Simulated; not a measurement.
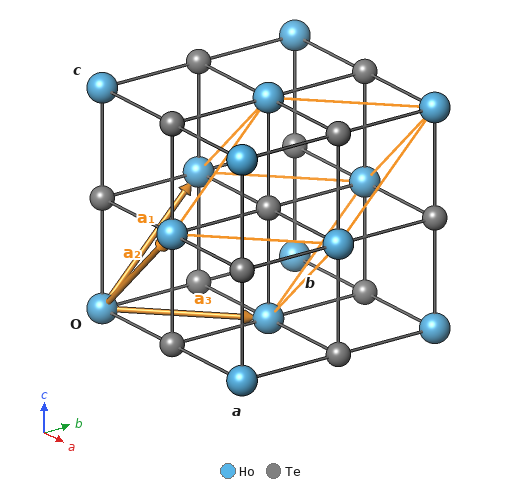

For HoTe, coordinates from a relaxation with the program, DFT, PBE, PAW with the program's default frozen-core files, scalar-relativistic: the conventional cell (thin) and a primitive cell (coloured, vectors a₁, a₂, a₃). All values are computed from the atomic coordinates in the standard setting (tolerance 0.002 Å).

a = 6.305 Å, b = 6.305 Å, c = 6.305 Å, α = 90.00°, β = 90.00°, γ = 90.00°.

What is the centring, and how are the primitive vectors built?

F, face-centred cubic, with lattice points at (0, 0, 0), (1/2, 1/2, 0), (1/2, 0, 1/2), (0, 1/2, 1/2). a₁ = 1/2 b + 1/2 c; a₂ = 1/2 a + 1/2 c; a₃ = 1/2 a + 1/2 b.

Give the primitive cell's size and content.

Edges 4.458, 4.458, 4.458 Å; angles 60.00°, 60.00°, 60.00°; volume 62.65 Å³, 1/4 of the conventional cell; 2 of its 8 atoms.

Time and hardware: the run behind this (2 atoms in its input) needed 29 s of wall time on one thread (processor not recorded). The program was a development build.
